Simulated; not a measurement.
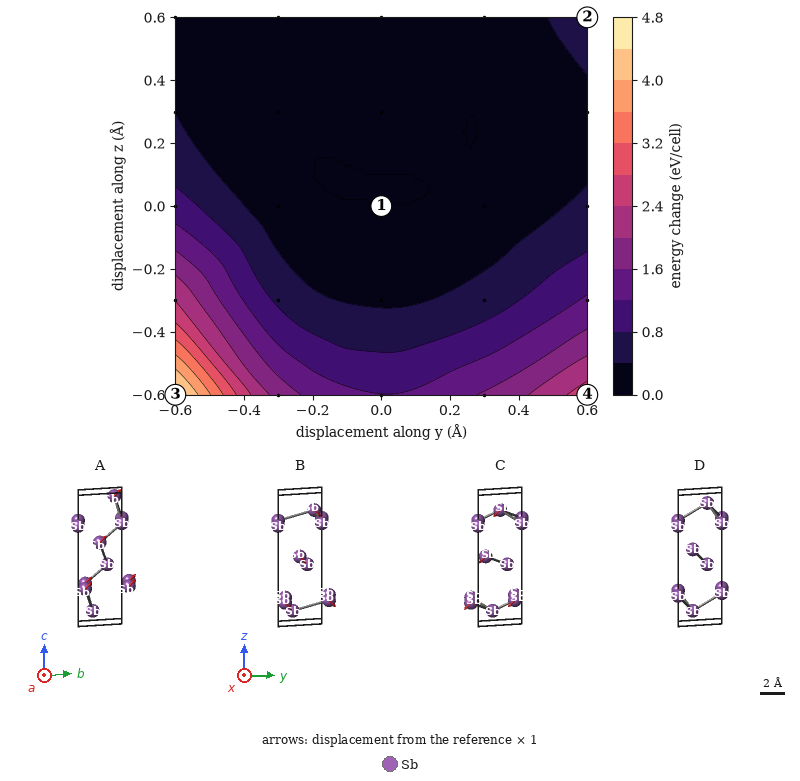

A scan of crystalline Sb (R-3m): a Sb atom (one in each cell of 2 atoms) is moved over the plane of the Cartesian directions y and z, all else fixed. The map is interpolated between the computed points (dots). The frames are shuffled; each belongs to one numbered point. The picture is a ball-and-stick view of the conventional cell (3 times the calculation's cell), seen nearly along the normal of the scanned plane. Red arrows: displacements from the reference. Lengths and directions refer to the drawn axes.

Level of theory: DFT PBE, scalar-relativistic, plane waves, PAW. Settings: plane-wave cutoff 420 eV; k-point mesh 12 × 12 × 12; occupations gaussian; smearing width 0.15 eV; no spin polarisation. Energies (free energies at the smearing named) are counted from the cell as listed in its source, which wasn't relaxed.

**Which frame belongs to which numbered point?**

Point 1 is frame D, at (0.00, 0.00) and 0.00 eV/cell; 2 is frame A, at (0.60, 0.60) and 0.64 eV/cell; 3 is frame C, at (−0.60, −0.60) and 4.68 eV/cell; 4 is frame B, at (0.60, −0.60) and 2.60 eV/cell. In pairs of (displacement along y (Å); displacement along z (Å)): the lowest computed point lies at (0.00, 0.00) (0.00 eV/cell), the highest at (−0.60, −0.60) (4.68 eV/cell).

Cost: 24 of the runs behind this (PBE single point; inputs of 2 atoms) took 9 to 37 s of wall time each (median 25 s), on one thread of Arm Neoverse V2. Launch command: `dft run input.yaml --threads 1 --pin off --max-ram 2560MiB --backend cpu --events-out ev --progress --plain --runs-dir out`. The hosts were shared, and the program was a development build.
